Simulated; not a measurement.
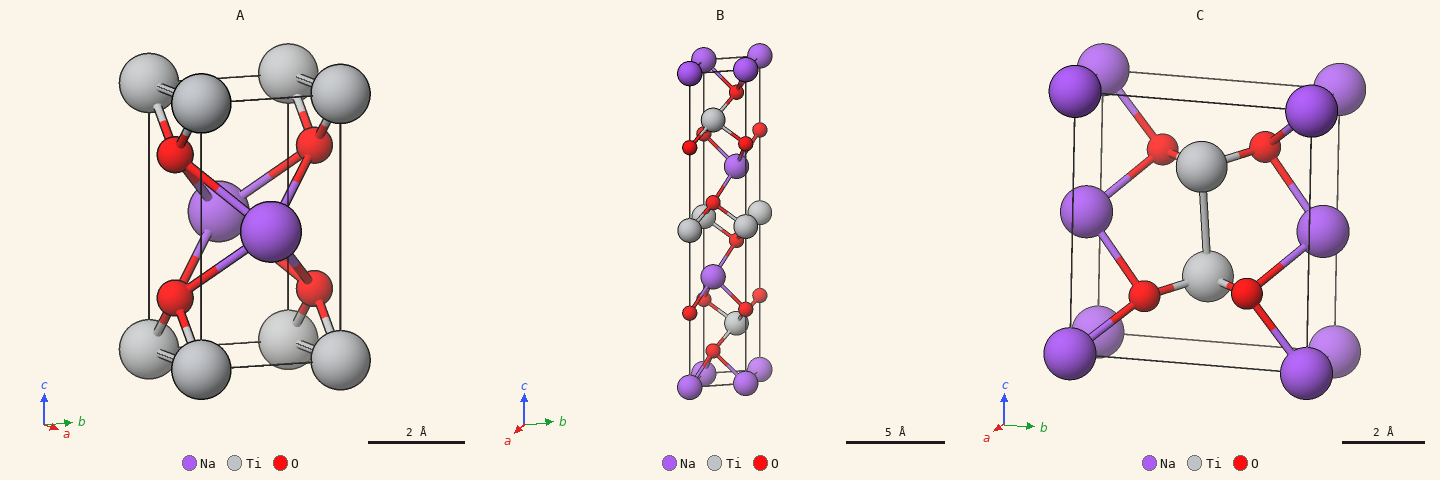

Three structures of NaTiO2, each relaxed to rest (conventional cells in solid outline, small ones repeated, each panel with its own scale). Method: DFT PBE, scalar-relativistic, plane waves, PAW, without spin polarisation.

**Name the structure in each panel.**

A: 4 atoms a cell on a primitive orthorhombic lattice, Pmmm; B: α-NaFeO₂ type, R-3m; C: 8 atoms a cell on a primitive triclinic lattice, P-1.

**Rank them by energy, lowest first.**

B, then C (+147 meV/atom) and A (+185 meV/atom), energies at zero smearing.

**Collect the results in a table.**

| panel | structure | E − E(lowest) (meV/atom) | volume (Å³/atom) | gap (eV) |
| --- | --- | --- | --- | --- |
| B | R-3m | 0 | 10.7 | metal |
| C | P-1 | 147 | 13.1 | 0.34 |
| A | Pmmm | 185 | 12.8 | metal |

Some of these may be structure types tried for this composition rather than known phases, and the most stable form need not be among them. Gaps are taken on the k-mesh, the band path or extra points of each run.

Time and hardware: 3 timed runs behind this (inputs of 4 to 8 atoms) needed 33 to 99 s of wall time each, on one thread of AMD EPYC 9R45 (Zen 5) or Arm Neoverse V2. The hosts were shared, and the program was a development build.
